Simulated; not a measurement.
System: SrGe₂Pd₂, space group I4/mmm (No. 139).

Structure:
```
CELL_PARAMETERS angstrom
-2.22606 2.22606 5.15339
2.22606 -2.22606 5.15339
2.22606 2.22606 -5.15339
ATOMIC_POSITIONS crystal
Sr 0.00000 0.00000 0.00000
Ge 0.63020 0.63020 0.00000
Ge 0.36980 0.36980 0.00000
Pd 0.25000 0.75000 0.50000
Pd 0.75000 0.25000 0.50000
```

Method: third-order Birch-Murnaghan fit to density functional energies at scaled volumes of the given relaxed cell, shape and atoms relaxed at each volume (as far as symmetry leaves them free); energies count from the fitted minimum; plane waves with PAW datasets, Γ-centred k mesh. Level: PBE, no spin polarisation.

wave cutoff 420 eV; k mesh 12×12×12; occupations Gaussian; smearing width 0.1 eV.

What does the calculation give for the energy above the minimum and pressure against volume? The volume takes the values 18.591, 19.204, 19.817, 20.429, 21.042, 21.655, 22.472 Å³/atom.

A third-order Birch–Murnaghan fit gives V0 = 20.43 Å³/atom, B0 = 73.3 GPa and B′ = 6.3. The energy above the minimum is 47.4 meV/atom at volume 18.591 Å³/atom and 37.0 meV/atom at 22.472 Å³/atom; the lowest computed point is at volume 20.429 Å³/atom (−0.1 meV/atom). The pressure falls from 9.16 GPa at volume 18.591 Å³/atom to −5.09 GPa at 22.472 Å³/atom, and changes sign near 20.43 Å³/atom. The solid is metallic at every point.

| volume (Å³/atom) | energy above the minimum (meV/atom) | pressure (GPa) |
| --- | --- | --- |
| 18.591 | 47.4 | 9.16 |
| 19.204 | 19.6 | 5.51 |
| 19.817 | 4.5 | 2.48 |
| 20.429 | −0.1 | 0.01 |
| 21.042 | 3.9 | −2.00 |
| 21.655 | 14.7 | −3.58 |
| 22.472 | 37.0 | −5.09 |

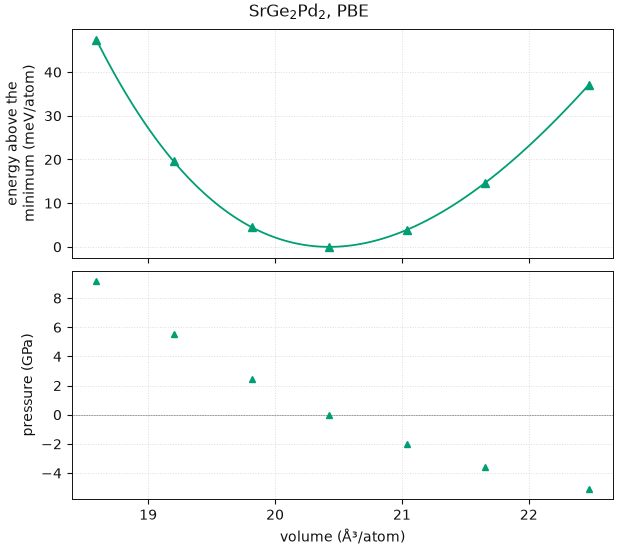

Wall time of the runs with 5 atoms in the input, where recorded: PBE fixed-volume relaxation (6 runs), 2.2 to 2.6 min each; PBE cell relaxation, 2.9 min. They ran on one thread (processor not recorded). Launch command: `dft run input.yaml --threads 1 --pin off --max-ram 2560MiB --backend cpu --events-out ev --progress --plain --runs-dir out`. This isn't a like-for-like benchmark. The program was a development build.
